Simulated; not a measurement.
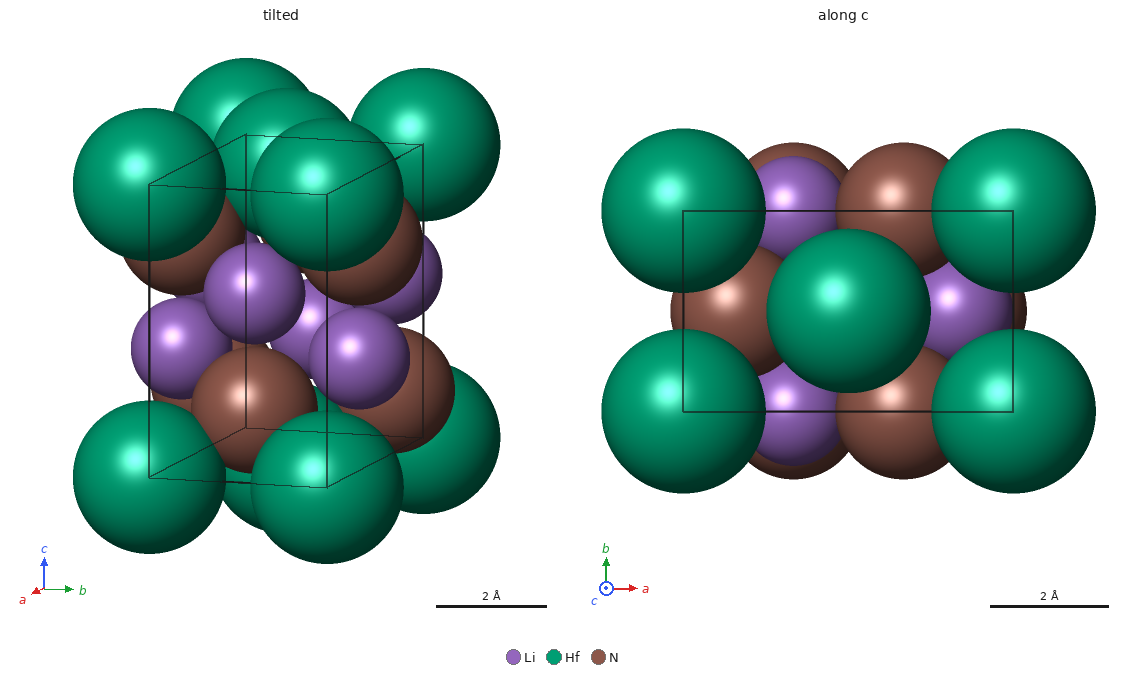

Drawn in the space-filling manner and seen slightly off an axis and along the c axis. One conventional unit cell is framed, with atoms on its boundary repeated.

Li2HfN2, space group C2/m (No. 12), a = 5.618 Å, b = 3.414 Å, c = 5.423 Å, α = 90.00°, β = 90.00°, γ = 90.00°. Provenance: a structure listed in the Materials Project. The cell was then strained or its atoms displaced on purpose. It was run through an electronic-structure code as a DFT input.

This one geometry was computed with an electronic-structure code (DFT, plane waves, PAW) at three levels of theory: PBE, HSE06 and r2SCAN. It was relaxed with r2SCAN and then strained.

**Which level gives the highest pressure at this volume, and what does that say about its equilibrium volume?**

Highest: PBE (-4.9 GPa), which points to the largest equilibrium volume. Lowest, with the smallest volume: HSE06 (-8.3 GPa). Levels within 0.5 GPa of each other can't be told apart.

**How does the band gap change with the level of theory?**

PBE: a gap of 1.81 eV, indirect; r2SCAN: a gap of 2.19 eV, indirect; HSE06: a gap of 2.85 eV, indirect.

**Collect the results in a table.**

| level | cutoff (eV) | k-mesh of the run's cell | gap (eV) | pressure (GPa) |
| --- | --- | --- | --- | --- |
| PBE | 420 | 12×12×6 | 1.81 | -4.9 |
| HSE06 | 420 | 6×6×4 | 2.85 | -8.3 |
| r2SCAN | 500 | 12×12×6 | 2.19 | -7.8 |

Gaps are taken on the k-mesh, the band path or extra points of each run.

Wall-clock times with 5 atoms in the input: PBE single point, 5.3 s; r2SCAN single point, 13 s; HSE06 single point, 76 s. They ran on 4 threads of Arm Neoverse V1. Launch command: `dft run input.yaml --threads 4 --pin off --max-ram 4608MiB --backend cpu --events-out ev --progress --plain --runs-dir out`. This isn't a like-for-like benchmark. The hosts were shared, so the times are rough. The program was a development build.
